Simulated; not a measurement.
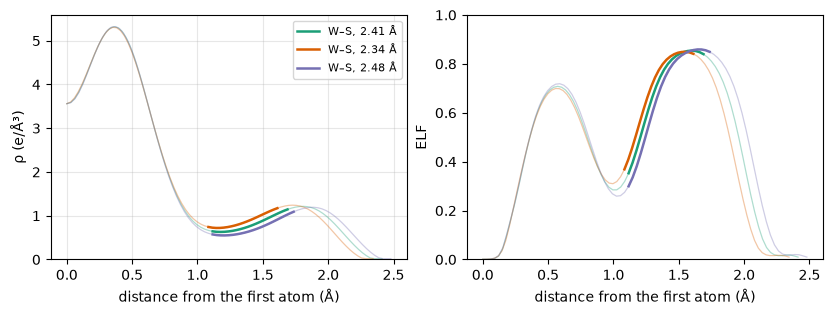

Figure. WS$_{2}$. Valence electron density and ELF along straight lines between neighbouring atoms. Thin, pale parts lie inside the atomic spheres.

Space group Pm; a structure from a database of computed crystals, not necessarily the ambient phase; changed on purpose from its base cell (strain +0.1125 x Voigt [0, 0, 0, 0, 0, 1], atoms carried along); not relaxed (largest force 0.8 eV/Å).

Computed with DFT r2SCAN, scalar-relativistic, plane waves, PAW.

In a PAW calculation such maps are meaningful between the atoms, not at the nuclei.

What can be read from the curves?

W–S (2.41 Å): ρ at the midpoint is about 0.63 e/Å³; the ELF peaks at about 0.85 in the valence shell of S, 0.8 Å from its nucleus, and is about 0.50 at the midpoint.
W–S (2.34 Å): the density is about 0.72 e/Å³ at the midpoint; the ELF peaks at about 0.85 in the valence shell of S, 0.8 Å from its nucleus, and is about 0.50 at the midpoint.
W–S (2.48 Å): ρ is about 0.55 e/Å³ halfway; the ELF peaks at about 0.85 in the valence shell of S, 0.8 Å from its nucleus, and is about 0.50 at the midpoint.

Timing: the r2SCAN single point behind this (3 atoms in its input) took 2.8 min of wall time on one thread of Intel Xeon at 2.5 GHz (Skylake/Cascade Lake), with a peak memory of 0.88 GiB. The host was shared with other jobs. The program was a development build.
